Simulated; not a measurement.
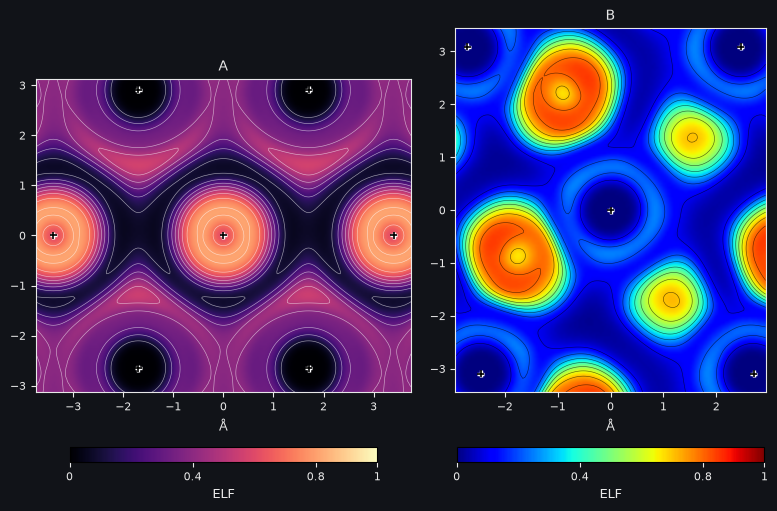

The ELF of 2 systems, each on a plane through atoms (crosses mark nuclei in the plane).

Method: DFT PBEsol, scalar-relativistic, plane waves, PAW.

System 1: In2O3, the (011) plane of the conventional cell. Space group P-1; changed on purpose from its base cell (engineering shear strain xy -0.1467, normal strain along z +0.0700); not relaxed (largest force 1.4 eV/Å); computed pressure about −6 GPa in this cell.

```
CELL_PARAMETERS angstrom
-2.40586 -4.57137 0.00000
-5.51199 0.40430 0.00000
-2.63928 -1.38902 -5.18365
ATOMIC_POSITIONS crystal
In 0.35745 0.35745 0.92764
In 0.14255 0.14255 0.57236
In 0.64255 0.64255 0.07236
In 0.85745 0.85745 0.42764
O 0.25000 0.95416 0.25000
O 0.95416 0.54584 0.25000
O 0.54584 0.25000 0.25000
O 0.75000 0.04584 0.75000
O 0.04584 0.45416 0.75000
O 0.45416 0.75000 0.75000
```

System 2: YbSn, the (101) plane of the conventional cell. Space group P4mm; a generated structure, not necessarily the stable one; built by placing these elements on a known structure type; changed on purpose from its base cell (mode 6 frozen in at -0.096 Å, normal strain along z +0.0000); not relaxed (largest force 0.7 eV/Å); computed without spin polarisation; no Hubbard U on the f states and no spin–orbit coupling.

### Which map belongs to which system?

Panel A is system 2, YbSn: the plane holds Yb and Sn. Yb–Sn (3.15 Å): the ELF is about 0.30 at the midpoint and 0.10 at its lowest between the atoms (no localised pair shows between them). Panel B is system 1, In2O3: the plane holds In.

Run times: of two timed runs behind this (PBEsol single point; inputs of 2 to 10 atoms), the shorter took 13 s of wall time and the longer 27 s, on 2 threads of Intel Xeon Platinum 8375C (Ice Lake) or Intel Xeon at 2.6 GHz (Ice Lake). Launch command of the longer: `dft run input.yaml --threads 2 --pin off --max-ram 4096MiB --backend cpu --events-out ev --progress --plain --runs-dir out`. The hosts were shared, so the times are rough. The program was a development build.
